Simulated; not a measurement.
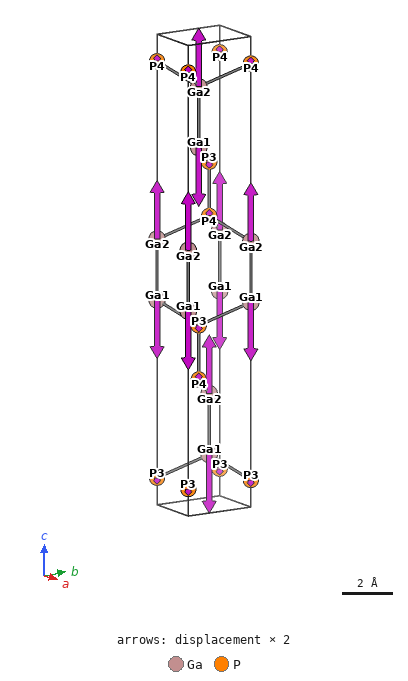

This is a relaxation of a crystal of GaP (set up in R-3m). The starting structure is drawn; purple arrows show the displacements (the part carried along by the change of the cell is left out), 2 times their true length.

Style: ball-and-stick. Shown: the conventional cell (3 times the calculation's cell), slightly off an axis. Lengths and directions refer to the drawn axes.

Case: relaxed kmesh: [1, 1, 1] Gamma-centred.

Computed with an electronic-structure code, DFT PBE, scalar-relativistic, plane waves, PAW. Settings: plane-wave cutoff 420 eV; k-point mesh 1 × 1 × 1; occupations gaussian; smearing width 0.02 eV; no spin polarisation; cell and atoms relaxed; force threshold 0.01 eV/Å; at most 60 steps.

Atoms of which element are displaced furthest, and by how much?

Answer. Gallium: up to 1.22 Å, against 0.14 Å for phosphorus.

What happened in the run?

Answer. The largest moves relative to the cell, 1.22 Å, are those of Ga1 and Ga2. Ga2 goes along +c. Largest moves by element: Ga 1.22 Å, P 0.14 Å. Cell: a = b 3.886 → 5.519 Å (+42.0 %), c 19.292 → 20.176 Å (+4.6 %). Volume +110.9 %. Among the contacts that change: Ga1–Ga2 2.494 → 5.048 Å, Ga1–P3 2.403 → 3.191 Å, P3–P4 2.214 → 2.033 Å. Near contacts open: Ga1–Ga2 (2.49 → 5.05 Å). The space group stays R-3m (No. 166). Over 24 accepted moves (28 points after the start) the energy falls by 13.066 eV per cell of the calculation. The largest force component goes from 3.2 to 0.0009 eV/Å. The pressure goes from 25.13 to 0.00 GPa. The line search rejected the trial step at point 15 of the run, counted from 0. At 3 points the geometry stayed and the basis and grid were re-selected for the new cell (energy shift of 0.627 eV per cell of the calculation at most each time). The run took 30 s on 1 thread of Arm Neoverse V1, with other jobs on the host, peak memory 0.34 GiB.

Limits of the set-up: the k-point mesh may be coarse for a cell with partly filled bands.
